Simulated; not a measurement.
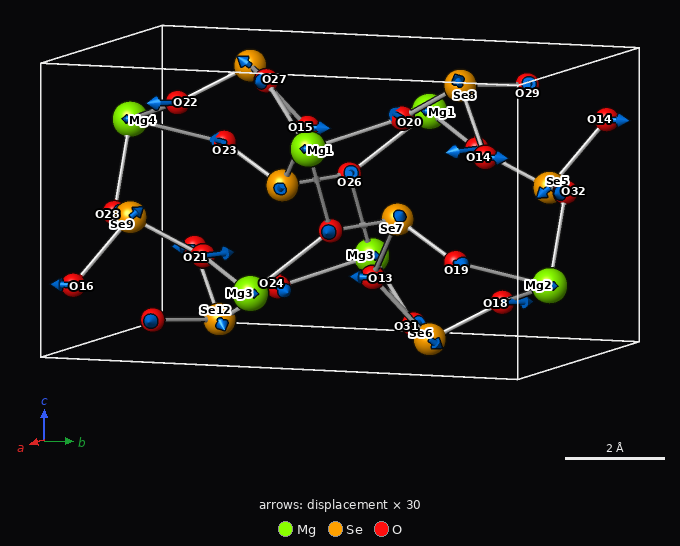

A relaxation of crystalline MgSe₂O₅ (set up in Pbcn). The starting structure is drawn; blue arrows show the displacements, 30 times their true length.

The picture is a ball-and-stick view of the cell of the calculation, seen slightly off an axis.

Computed with DFT, PBE, plane-wave PAW, default files, scalar-relativistic.

Input
```yaml
crystal:
  lattice:
    - [6.82559561, 0.0, 0.0]
    - [0.0, 10.39516732, 0.0]
    - [0.0, 0.0, 6.01840721]
  atoms:
    - { symbol: Mg, position: [0.0, 0.56052409, 0.75] }
    - { symbol: Mg, position: [0.5, 0.93947591, 0.25] }
    - { symbol: Mg, position: [0.0, 0.43947591, 0.25] }
    - { symbol: Mg, position: [0.5, 0.06052409, 0.75] }
    - { symbol: Se, position: [0.13264142, 0.84565791, 0.52911861] }
    - { symbol: Se, position: [0.36735858, 0.65434209, 0.02911861] }
    - { symbol: Se, position: [0.63264142, 0.65434209, 0.47088139] }
    - { symbol: Se, position: [0.86735858, 0.84565791, 0.97088139] }
    - { symbol: Se, position: [0.86735858, 0.15434209, 0.47088139] }
    - { symbol: Se, position: [0.63264142, 0.34565791, 0.97088139] }
    - { symbol: Se, position: [0.36735858, 0.34565791, 0.52911861] }
    - { symbol: Se, position: [0.13264142, 0.15434209, 0.02911861] }
    - { symbol: O, position: [0.5, 0.56827318, 0.25] }
    - { symbol: O, position: [0.0, 0.93172682, 0.75] }
    - { symbol: O, position: [0.5, 0.43172682, 0.75] }
    - { symbol: O, position: [0.0, 0.06827318, 0.25] }
    - { symbol: O, position: [0.19184155, 0.70845445, 0.65793168] }
    - { symbol: O, position: [0.30815845, 0.79154555, 0.15793168] }
    - { symbol: O, position: [0.69184155, 0.79154555, 0.34206832] }
    - { symbol: O, position: [0.80815845, 0.70845445, 0.84206832] }
    - { symbol: O, position: [0.80815845, 0.29154555, 0.34206832] }
    - { symbol: O, position: [0.69184155, 0.20845445, 0.84206832] }
    - { symbol: O, position: [0.30815845, 0.20845445, 0.65793168] }
    - { symbol: O, position: [0.19184155, 0.29154555, 0.15793168] }
    - { symbol: O, position: [0.34233094, 0.06741466, 0.04735691] }
    - { symbol: O, position: [0.15766906, 0.43258534, 0.54735691] }
    - { symbol: O, position: [0.84233094, 0.43258534, 0.95264309] }
    - { symbol: O, position: [0.65766906, 0.06741466, 0.45264309] }
    - { symbol: O, position: [0.65766906, 0.93258534, 0.95264309] }
    - { symbol: O, position: [0.84233094, 0.56741466, 0.45264309] }
    - { symbol: O, position: [0.15766906, 0.56741466, 0.04735691] }
    - { symbol: O, position: [0.34233094, 0.93258534, 0.54735691] }
kpoints:
  mp_grid: { grid: [3, 2, 4] }
scf:
  occupations: { method: fermi_dirac, width: 0.02 }
hamiltonian:
  xc: pbe
  pseudopotentials: { kind: paw }
output:
  forces: true
  stress: true
  populations: true
  efg:
    quadrupole_moments_barn: { Mg: 0.1994, O: -0.02558 }
    contact_densities: true
  write_density: true
  write_potential: true
  elf: true
  volumetric_format: npy
relax:
  f_tol: 0.02
  max_steps: 60
```

Run as
```bash
dft run input.yaml --threads 1 --pin off --max-ram 3072MiB --backend cpu --events-out ev --progress --plain --runs-dir out
```

Question: Atoms of which element are displaced furthest, and by how much?

Answer: Oxygen: up to 0.026 Å, against 0.013 Å for selenium.

Question: Describe the change and its energy.

Answer: The energy falls by 76.3 meV per cell of the calculation in 4 geometry steps. Largest force component: 0.44 eV/Å at the start, 0.017 eV/Å at the end. The largest moves, 0.026 Å, are those of 8 atoms (O17, O18, O19, O20 and others). O18 goes along [−2 1 0]. Largest moves by element: O 0.026 Å, Se 0.013 Å, Mg 0.007 Å. The lattice vectors keep their values. Near-neighbour distances that change, for instance: Se10–O15 1.840 → 1.862 Å, Se10–O22 1.673 → 1.686 Å, Mg1–O26 2.101 → 2.091 Å, Se10–O27 1.696 → 1.706 Å. The space group stays Pbcn (No. 60). The run took 3.7 min on 1 thread of Intel(R) Xeon(R) Platinum 8488C (Sapphire Rapids) (shared host), peak memory 1.3 GiB.
